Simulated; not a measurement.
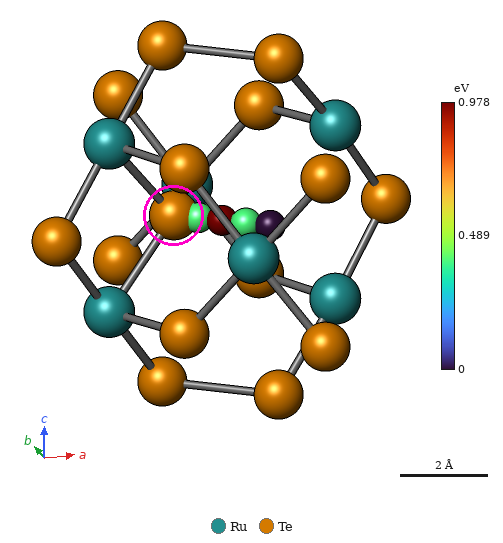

A nudged-elastic-band calculation for a defect cell of composition Te$_{15}$Ru$_{8}$ with a Te vacancy (23 atoms in the cell). Images are numbered from 0 (start) to 4 (end). The start is drawn whole; smaller spheres mark the moving atoms (Te) in the later images, joined by lines and coloured by the energy of the image relative to the start. The picture is a ball-and-stick view of the atoms within 4.8 Å of the middle of the path, seen slightly off an axis. The moving atom is ringed, with any periodic copies. Bonds to atoms that aren't drawn are left out.

Computed with DFT, PAW plane waves, PBE. Settings: plane-wave cutoff 420 eV; k-point mesh 2 × 2 × 2; Fermi-Dirac smearing 0.1 eV; 3 movable images; climbing image; force threshold 0.1 eV/Å; iteration limit 40.

Q: What moves, how far, and at what cost in energy?

A: It is a vacancy jump: a nearby atom moves into the empty site and leaves its own site empty. A Te atom travels furthest, 2.39 Å from end to end, along [1 −1 0], on a straight line. At the highest image its nearest neighbour (Ru) is 3.22 Å away, against 2.61 Å at the start, and the surrounding atoms stand up to 0.07 Å off the mean of their end positions. The barrier is about 0.98 eV in both directions, with image 2 at the top; the ends have the same energy. The band converged in 5 iterations. The largest component of the band force went from 0.63 to 0.082 eV/Å. The climbing image converged on the top of the path. Its curvatures weren't checked. The force threshold of 0.1 eV/Å is loose, so the barrier is approximate.

Limits of the set-up: the k-point mesh is coarse for a cell with partly filled bands; the periodic images lie only 6.4 Å apart, so the values are limited by the cell's size.

The run took 10 min on 4 threads of Arm Neoverse V2, with other jobs on the host, peak memory 4.2 GiB.
